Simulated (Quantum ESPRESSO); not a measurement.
System: TlBiS2, space group R-3m, 4 atoms in the primitive cell. The cell is scaled at fixed shape and fractional positions. At the middle volume, a = 4.077 Å, c = 21.725 Å (hexagonal axes). Quantum ESPRESSO 7.5; PBE, SSSP 1.3 efficiency PBE, no spin polarisation, no spin-orbit coupling, 8×8×8 k mesh, 748 eV cutoff.

At 26.06 Å³/atom the lowest conduction levels lie 0.31 eV (Γ), 0.46 eV (F), 1.23 eV (Z) and 2.40 eV (L) above the valence top at Γ.

Question: How does each level move from 24.99 Å³/atom to 26.59 Å³/atom?

Answer: Γ rises by 0.15 eV, F rises by 0.21 eV, Z rises by 0.12 eV and L rises by 0.05 eV. Straight lines against ln V have slopes of +2.4 eV at Γ, +3.4 eV at F, +2.0 eV at Z and +0.9 eV at L.

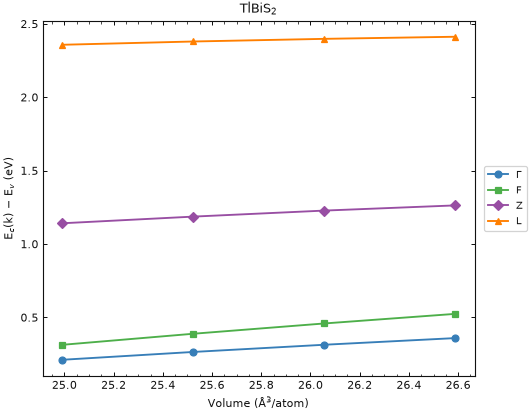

Lowest conduction level at each named k point, counted from the valence-band top at Γ. In reduced coordinates of the cell that was run, F is (0.5, 0.5, 0), Z is (0.5, 0.5, 0.5) and L is (0.5, 0, 0).

```
       volume  Γ (eV)  F (eV)  Z (eV)  L (eV)  pressure (GPa)
24.99 Å³/atom    0.21    0.31    1.14    2.36             6.4
25.52 Å³/atom    0.26    0.39    1.19    2.38             4.8
26.06 Å³/atom    0.31    0.46    1.23    2.40             3.4
26.59 Å³/atom    0.36    0.52    1.26    2.41             2.1
```

Spin-orbit coupling is left out, which matters for Bi and Tl and can close so small a gap. Semilocal functionals such as this one usually understate gaps.

Run times: 4 timed runs behind this (PBE single point; inputs of 4 atoms) needed 6.9 to 7.5 min of wall time each, on 2 threads of Arm Neoverse V2. Launch command: `OMP_NUM_THREADS=2 pw.x -in pw.in > pw.out`. The hosts were shared with other jobs.
